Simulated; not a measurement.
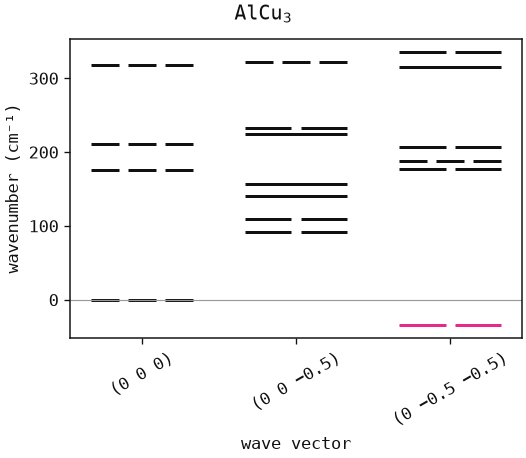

Figure. Phonon frequencies at several wave vectors (in fractions of the reciprocal vectors of the given cell) for AlCu₃, space group Fm-3m (No. 225). Imaginary frequencies are drawn as negative.

Imaginary modes appear at (0 −0.5 −0.5), the softest at 33.8i cm⁻¹, so the structure is dynamically unstable. The highest mode among the wave vectors computed lies at 335.1 cm⁻¹, at (0 −0.5 −0.5).

Calculation: harmonic phonon frequencies at the irreducible points of a q mesh with atoms at rest in the given cell, q in fractions of the reciprocal cell vectors, no long-range term at q = 0, imaginary frequencies are negative, the first points where there are many; plane waves with PAW datasets. Level: LDA, no spin polarisation.

wave cutoff 420 eV; k mesh 12×12×12; occupations Fermi–Dirac; smearing width 0.15 eV; volume relative to the relaxed cell 0.98; phonon method linear response; q mesh 2×2×2.

The given structure:
```xyz
4
Lattice="0.0000 2.8309 2.8309 2.8309 0.0000 2.8309 2.8309 2.8309 0.0000" Properties=species:S:1:pos:R:3 pbc="T T T"
Al    0.0000    0.0000    0.0000
Cu    2.8309    2.8309    2.8309
Cu    1.4154    1.4154    1.4154
Cu    4.2463    4.2463    4.2463
```

Caveats: levels loosely converged; metal sensitive to the k mesh; phonon interpolation lacks quadrupole term; vibrations at or below zero.

The LDA phonon run behind this took 4.8 min on 2 threads of virtual AMD Turin (Zen 5), with a peak memory of 2.2 GiB. The command was `dft run input.yaml --threads 2 --pin off --max-ram 6144MiB --backend cpu --events-out ev --progress --plain --runs-dir out`. The host was shared, so the time is rough. The program was a development build.
